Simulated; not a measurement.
# Calculations on ZrOs

## 1. One mode

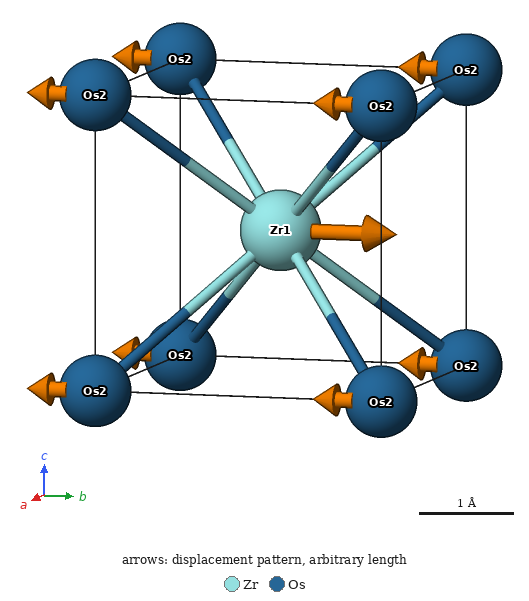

One vibrational mode of crystalline ZrOs at 0.98 times its rest volume at the zone centre. The orange arrows give the relative displacements of the atoms. The picture is a ball-and-stick view of the cell of the calculation, seen slightly off an axis.

Level of theory: DFT LDA, scalar-relativistic, plane waves, PAW. Set-up: plane-wave cutoff 420 eV; k-point mesh 14 × 14 × 14; occupations fermi dirac; smearing width 0.15 eV; no spin polarisation.

The frequencies depend somewhat on the k-mesh and the smearing.

Question: Give the symmetry, activity and frequency of this mode.

Answer: This is the T₁u mode (triply degenerate; one member of the set is drawn) at 197 cm⁻¹, the only optical level, infrared-active by symmetry. The Zr sublattice moves against the Os sublattice, along b; the kinetic energy is shared as Zr 68 %, Os 32 %. In this calculation the crystal has no gap, so free carriers would screen its infrared response.

## 2. One mode

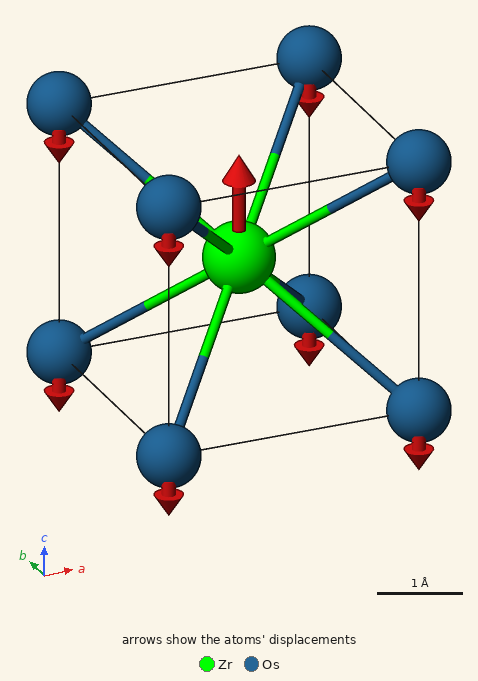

One vibrational mode of solid ZrOs at the zone centre. The red arrows are the displacements of the atoms (eigenvector over the root of the mass), of arbitrary overall length and sign. The picture is a ball-and-stick view of the cell of the calculation, seen from a free direction.

Level of theory: DFT PBEsol, scalar-relativistic, plane waves, PAW. (plane-wave cutoff 420 eV; k-point mesh 14 × 14 × 14; occupations fermi dirac; smearing width 0.15 eV; no spin polarisation)

The frequencies depend somewhat on the k-mesh and the smearing.

> What mode is this, and where does it lie in the spectrum?

This is the T₁u mode (triply degenerate; one member of the set is drawn) at 185 cm⁻¹, the only optical level, infrared-active by symmetry. The Zr sublattice moves against the Os sublattice, along c; the kinetic energy is shared as Zr 68 %, Os 32 %. In this calculation the crystal has no gap, so free carriers would screen its infrared response.

## 3. Softest mode

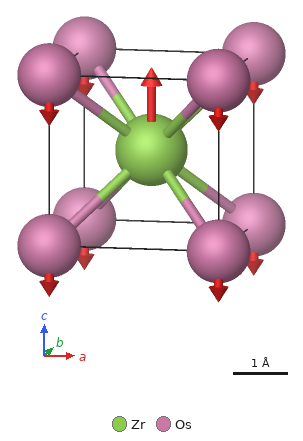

The lowest optical mode of a crystal of ZrOs, space group Pm-3m (No. 221), at the zone centre. Displacements are drawn as red arrows; their common scale and sign are arbitrary. Style: ball-and-stick. Shown: the cell of the calculation, slightly off an axis.

Method: DFT LDA, scalar-relativistic, plane waves, PAW. Set-up: plane-wave cutoff 420 eV; k-point mesh 14 × 14 × 14; occupations fermi dirac; smearing width 0.15 eV; no spin polarisation.

The frequencies depend somewhat on the k-mesh and the smearing.

Q: Is the structure stable against all modes at this point?

A: Yes: this softest mode has a real frequency, and so have all others here. That speaks for this wave vector alone: the rest of the zone isn't judged here. This is the T₁u mode (triply degenerate; one member of the set is drawn) at 188 cm⁻¹, the only optical level, infrared-active by symmetry. The Zr sublattice moves against the Os sublattice, along c; the kinetic energy is shared as Zr 68 %, Os 32 %. In this calculation the crystal has no gap, so free carriers would screen its infrared response.

## 4. Softest mode

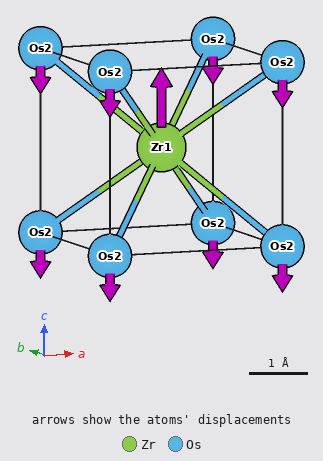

The lowest optical mode of a crystal of ZrOs at 1.02 times its rest volume, space group Pm-3m (No. 221), at the zone centre. The purple arrows are the displacements of the atoms (eigenvector over the root of the mass), of arbitrary overall length and sign. Style: ball-and-stick. Shown: the cell of the calculation, slightly off an axis.

The calculation used an electronic-structure code, DFT LDA, scalar-relativistic, plane waves, PAW. (plane-wave cutoff 420 eV; k-point mesh 14 × 14 × 14; occupations fermi dirac; smearing width 0.15 eV; no spin polarisation)

The frequencies depend somewhat on the k-mesh and the smearing.

### Is this crystal at a minimum with respect to the drawn distortion?

Yes: this softest mode has a real frequency, and so have all others here. That speaks for this wave vector alone: the rest of the zone isn't judged here. This is the T₁u mode (triply degenerate; one member of the set is drawn) at 22.2 meV, the only optical level, infrared-active by symmetry. The Zr sublattice moves against the Os sublattice, along c; the kinetic energy is shared as Zr 68 %, Os 32 %. In this calculation the crystal has no gap, so free carriers would screen its infrared response.

Wall-clock times: LDA phonon run (3 runs), 47 to 81 s each; PBEsol phonon run, 55 s. They ran on one thread of Arm Neoverse N1 or Arm Neoverse V1. Launch command: `dft run input.yaml --threads 1 --pin off --max-ram 3072MiB --backend cpu --events-out ev --progress --plain --runs-dir out`. The times give a sense of scale, and aren't a controlled comparison. The hosts were shared, so the times are rough. The program was a development build.
